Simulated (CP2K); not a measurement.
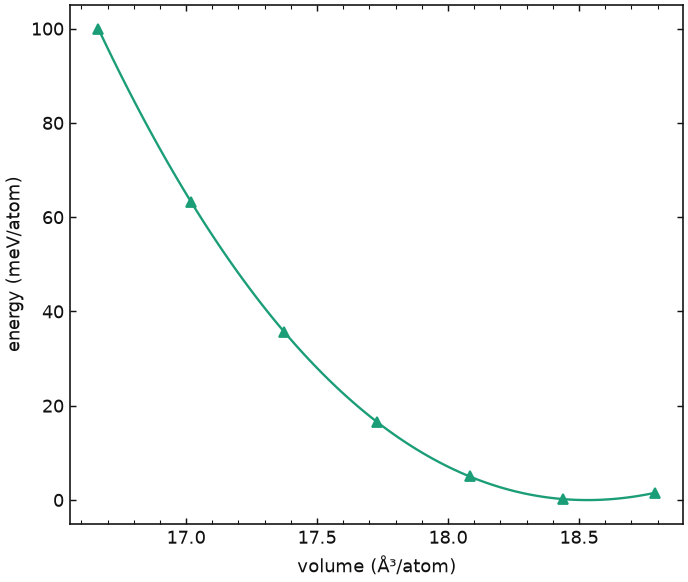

The figure shows the energy against volume.

Calculation (CP2K 2026.2): DFT in Gaussian orbitals with a plane-wave density, no spin polarisation; energies at scaled volumes of the given cell, shape and fractions fixed, counted from the fit's minimum, third-order Birch-Murnaghan fit. Level: PBE.

For which of these solids was it computed?
A. CaS, Fm-3m (No. 225)
B. ZrC, Fm-3m (No. 225)
C. MoS₂, R3m (No. 160)

Answer. C, MoS₂: energy from 0.22 meV/atom to 100.02 meV/atom, V0 18.53 Å³/atom, B0 141 GPa. The others give: ZrC, energy from 0.19 meV/atom to 34.25 meV/atom, V0 13.17 Å³/atom, B0 220 GPa; CaS, energy from 0.00 meV/atom to 29.53 meV/atom, V0 23.45 Å³/atom, B0 56.2 GPa.

For MoS₂, limits of the calculation: the atomic fractions, and in a volume scan the shape, are frozen while scaling, which makes layered, chain and framework solids too stiff.

Timing: 3 timed runs behind this (PBE equation of state; inputs of 2 to 3 atoms) took 2.4 to 23 min of wall time each, on one thread of Arm Neoverse V1 or Arm Neoverse V2. The hosts were shared with other jobs, which can slow a run.
